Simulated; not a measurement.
CoSi2: geometry relaxation (part 2 of 2)

CoSi2 (Fm-3m, 3 atoms in the cell); DFT PBE, scalar-relativistic, plane waves, PAW, no spin polarisation; cutoff 420 eV, 14×14×14 k-mesh, Gaussian smearing of 0.1 eV. The structure derives from a Materials Project entry.

Geometry of the input (Å; fractional positions):
```
0.0000  2.6564  2.6564
2.6564  0.0000  2.6564
2.6564  2.6564  0.0000
Co 0.0000  0.0000  0.0000
Si 0.7500  0.7500  0.7500
Si 0.2500  0.2500  0.2500
```

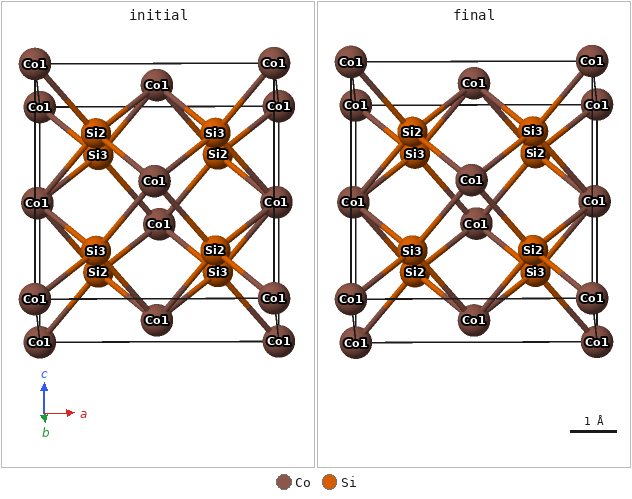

Figure 1. Before (left) and after (right) the relaxation, at one scale (ball-and-stick view of the cell 4 times as large as that of the calculation, set on its symmetry axes, seen at an oblique angle). Over 3 geometry steps the energy falls by 14.9 meV per cell of the calculation. All forces vanish by symmetry, so only the cell relaxes. Pressure: 5.03 GPa at the start and 0.03 GPa at the end. The atoms keep their places relative to the cell (all moves are under 0.005 Å). The drawn cell changes as follows: a = b = c 5.313 → 5.360 Å (+0.9 %); the volume changes by +2.7 %. Distances before and after: Co1–Si2 2.301 → 2.321 Å. The space group stays Fm-3m (No. 225). A last SCF at the same geometry on a re-selected plane-wave basis shifts the energy by −0.5 meV per cell of the calculation. (Atoms are counted from 1 in the order of the input.)

```
basis re-selected at this cell: Δ(F+E_penalty+E_count) = -5.219e-4 eV, ΔP = +0.027 GPa vs the last step (what re-selecting the basis moved, of the pressure what is left beyond the Pulay correction that the steps carried, after the strain that the cell walked since its last selection, with what the two solves' SCF thresholds leave and, on support functions, any second-order correction that the steps lacked; it is no measure of the basis error at this ecutwfc). This SCF's stress stands 2.88e-2 GPa from its target on what of the cell is left free (relax.cell.stress_tol is 5.00e-2 GPa) and its largest allowed force component is 8.64e-17 eV/Å (relax.f_tol is 5.00e-3 eV/Å): within both
SCF converged after 6 iterations
Free energy (F): -6399.178099 eV
Harris-Foulkes:  -6399.178099 eV  (|F-HF|=1.27e-11)
Internal energy: -6399.172942 eV  (E = F + TS)
E sigma→0 (E₀):  -6399.175521 eV
Entropy (-TS):   -0.005158 eV (-1.719 meV/atom)
Fermi energy:    12.865094 eV
--- Per-component energies (eV) ---
  E_band       = -284.831660
  E_kinetic    = 547.364144
  E_local      = -4098.398076  (includes V_loc(G=0)·N_el)
  E_nonlocal   = 501.205563
  E_hartree    = 1783.045017
  E_xc         = -274.040490
  E_vxc        = -305.176999  (∫ρ·V_xc dr)
  E_paw        = -2541.411904  (= ΣΔE_a)
  E_vpaw       = -495.916107  (= ΣTr[D̂ρ^β])
  E_aug_tail   = 0.000158  (compensation charges beyond the density's cutoff)
  E_ewald      = -2316.937355
  E_smearing   = -0.005158  (= −TS)
  E_closure    = -0.000000  (closes the sum)
  Σ components = -6399.178099   (vs F -6399.178099, Δ=0.00e0)
--- Forces (eV/Å), atoms counted from 1 ---
  atom   1  Co     0.00000000     0.00000000     0.00000000
  atom   2  Si    -0.00000000    -0.00000000     0.00000000
  atom   3  Si     0.00000000     0.00000000     0.00000000
  max |Σ_I F_I| component: 4.63e-17 eV/Å
--- Stress (GPa, compression-positive) ---
        0.028776      -0.000000      -0.000000
       -0.000000       0.028776      -0.000000
       -0.000000      -0.000000       0.028776
  P = ⅓ Tr σ = 0.0288 GPa (0.288 kbar)
--- Band table (eV; the first three rows and the last of 104) ---
  k-point 0: bands = ["-81.8978", "-45.2127", "-45.2127", "-45.2127", "-0.2721", "8.7761", "8.7761", "8.7761", "10.9540", "10.9540", "13.5885", "16.2756", "16.2756", "16.2756", "16.2793", "16.2793", "16.2793"]
  k-point 1: bands = ["-81.8978", "-45.2128", "-45.2127", "-45.2127", "-0.1946", "8.5800", "8.8039", "8.8039", "10.9300", "10.9300", "13.6692", "15.0273", "15.6327", "15.6327", "16.9442", "16.9442", "17.5870"]
  k-point 2: bands = ["-81.8978", "-45.2131", "-45.2127", "-45.2127", "0.0369", "8.0467", "8.8825", "8.8825", "10.8723", "10.8723", "13.3259", "14.5367", "15.0052", "15.0052", "17.2658", "17.2658", "18.0054"]
  k-point 103: bands = ["-81.8978", "-45.2145", "-45.2141", "-45.2136", "4.4970", "5.0061", "6.5175", "7.1847", "10.3995", "10.6809", "10.9096", "11.4063", "12.1518", "15.9136", "17.1311", "18.1574", "20.0543"]
--- Relaxed structure (4 steps of the walk, 4 accepted, 1 SCFs on fresh bases) ---
  F+E_penalty+E_count = -6399.17809947 eV   max|allowed force component| = 8.635e-17 eV/Å   (the final SCF, on the basis selected at the relaxed cell)
  cell:  # Å, volume = 38.4886 Å³
    - [-3.757836874260498e-34, 2.679790485345219, 2.679790485345219]
    - [2.679790485345219, -1.592303760279872e-34, 2.679790485345219]
    - [2.679790485345219, 2.679790485345219, 1.4012273090462873e-34]
  atoms:
    - { symbol: Co, position: [6.699416169665309e-35, -2.684171908278304e-35, -4.163141189510196e-35] }
    - { symbol: Si, position: [0.75, 0.75, 0.75] }
    - { symbol: Si, position: [0.25, 0.25, 0.25] }
```

Trajectory as extended XYZ (Å, eV, eV/Å), 5 frames, from step=1 to step=5
```
3
Lattice="0.0000 2.6564 2.6564 2.6564 0.0000 2.6564 2.6564 2.6564 0.0000" Properties=species:S:1:pos:R:3:forces:R:3 step=1 energy=-6399.16272 pressure_GPa=5.03
Co    0.0000    0.0000    0.0000    0.0000   0.0000   0.0000
Si    3.9846    3.9846    3.9846    0.0000   0.0000   0.0000
Si    1.3282    1.3282    1.3282    0.0000   0.0000   0.0000
3
Lattice="0.0000 2.6697 2.6697 2.6697 0.0000 2.6697 2.6697 2.6697 0.0000" Properties=species:S:1:pos:R:3:forces:R:3 step=2 energy=-6399.17494 pressure_GPa=2.11
Co    0.0000    0.0000    0.0000    0.0000   0.0000   0.0000
Si    4.0045    4.0045    4.0045    0.0000   0.0000   0.0000
Si    1.3348    1.3348    1.3348    0.0000   0.0000   0.0000
3
Lattice="0.0000 2.6794 2.6794 2.6794 0.0000 2.6794 2.6794 2.6794 0.0000" Properties=species:S:1:pos:R:3:forces:R:3 step=3 energy=-6399.17758 pressure_GPa=0.09
Co    0.0000    0.0000    0.0000    0.0000   0.0000   0.0000
Si    4.0190    4.0190    4.0190    0.0000   0.0000   0.0000
Si    1.3397    1.3397    1.3397    0.0000   0.0000   0.0000
3
Lattice="0.0000 2.6798 2.6798 2.6798 0.0000 2.6798 2.6798 2.6798 0.0000" Properties=species:S:1:pos:R:3:forces:R:3 step=4 energy=-6399.17758 pressure_GPa=0.00
Co    0.0000    0.0000    0.0000    0.0000   0.0000   0.0000
Si    4.0197    4.0197    4.0197    0.0000   0.0000   0.0000
Si    1.3399    1.3399    1.3399    0.0000   0.0000   0.0000
3
Lattice="0.0000 2.6798 2.6798 2.6798 0.0000 2.6798 2.6798 2.6798 0.0000" Properties=species:S:1:pos:R:3:forces:R:3 step=5 energy=-6399.17810 pressure_GPa=0.03
Co    0.0000    0.0000    0.0000    0.0000   0.0000   0.0000
Si    4.0197    4.0197    4.0197    0.0000   0.0000   0.0000
Si    1.3399    1.3399    1.3399    0.0000   0.0000   0.0000
```

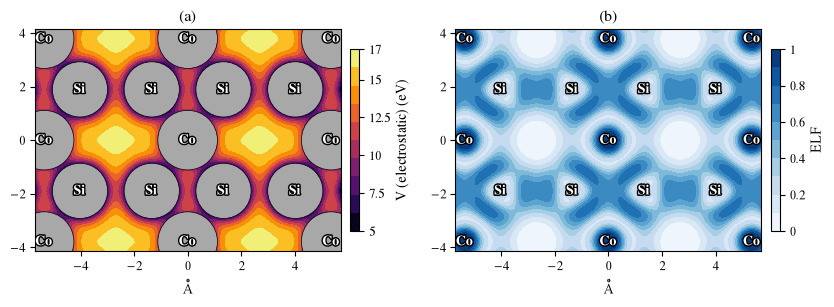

Figure 2. (a) electrostatic potential (local pseudopotential plus Hartree) felt by an electron; (b) ELF on the (110) plane of the conventional cell. Grey discs, where drawn, cover atomic cores. The section cuts through Co and Si sites. Co–Si (2.32 Å): the ELF is about 0.50 at the midpoint. The strong features right at Co lie inside the PAW spheres (semicore, d or f shells) and say nothing about bonding. Outside the cores the potential energy rises away from the atoms and is highest about 2.3 Å from the nearest atoms; outside the discs it spans about 10 eV, and its zero is arbitrary. The plotted fields are those of the smooth pseudo-waves, so they aren't physical inside the PAW spheres.

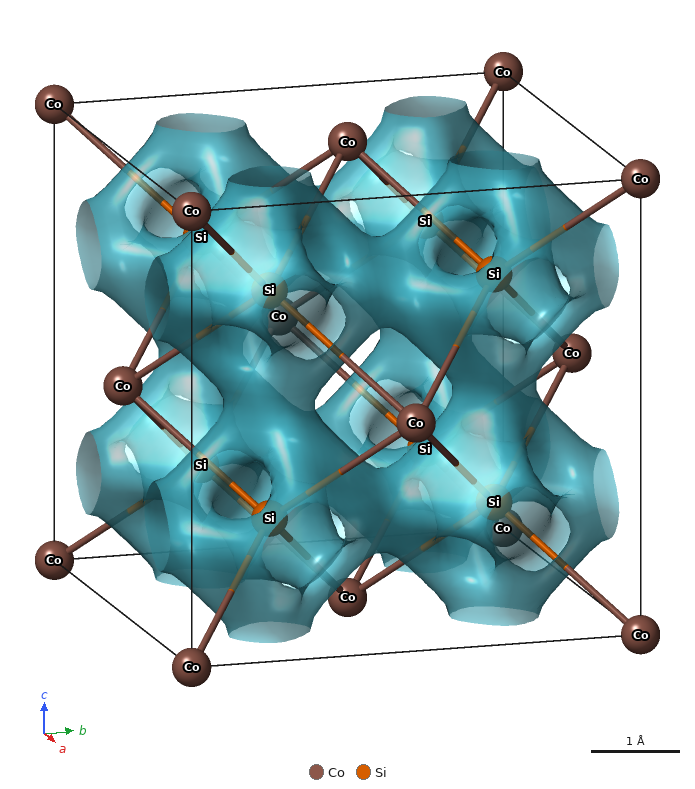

Figure 3. Isosurface of the ELF at 0.55 (cyan), seen slightly off an axis. Core shells and regions of very low density are left out. Sticks mark near contacts. The outline is the cell set on symmetry axes. The ELF exceeds this value in one network that runs through the whole crystal, counted in one cell of 12 atoms. Profiles from the grid: Co–Si (2.32 Å): the ELF is about 0.50 at the midpoint.

Results in brief

```csv
quantity,value
outcome,converged
space group (tolerance 0.01 Å),Fm-3m (225)
electrons treated,25
free energy,−6399.1781 eV
Fermi energy,12.865 eV
gap on the k-point mesh,none (metallic)
pressure,0.03 GPa
final volume,38.49 Å³
largest force (length of the vector) at the end,under 0.001 eV/Å
final cell,"a = 3.790 Å, b = 3.790 Å, c = 3.790 Å, α = 60.00°, β = 60.00°, γ = 60.00°"
wall time,8.7 s (CPU time 23 s)
peak memory,0.39 GiB
```

Remarks

The run has no spin polarisation, so a magnetic state may lie lower.
